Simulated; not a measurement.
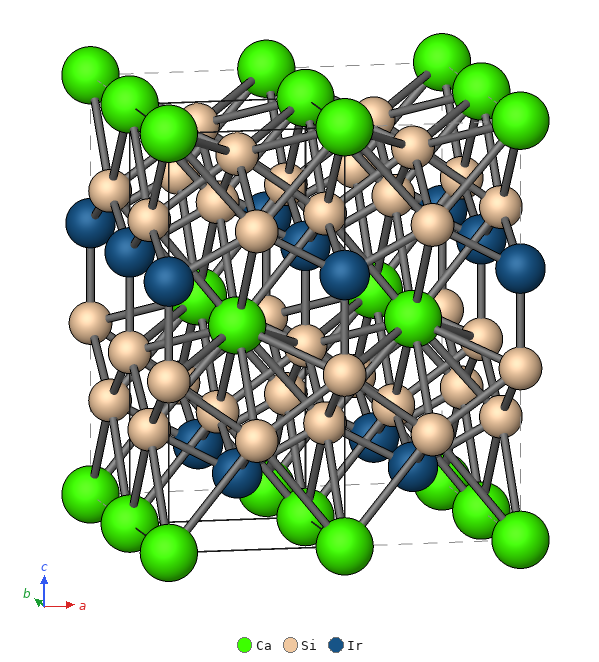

The figure gives a ball-and-stick picture of the atoms, viewed slightly off an axis. A block of 2×2×1 cells is shown, with one conventional unit cell in solid outline.

Chemical formula CaSi₃Ir. The space group is I4mm (No. 107); the lattice is body-centred tetragonal. Counting shared atoms by their share gives 2 Ca, 6 Si, 2 Ir, or 10 atoms.

Its origin is a structure listed in the Materials Project. Earlier steps of the study may have refined or changed the cell and positions. It was set up as input for a calculation with the program.

The PBE single point behind this (5 atoms in its input) lasted 0.03 s of wall time on one thread (processor not recorded). The program was a development build.
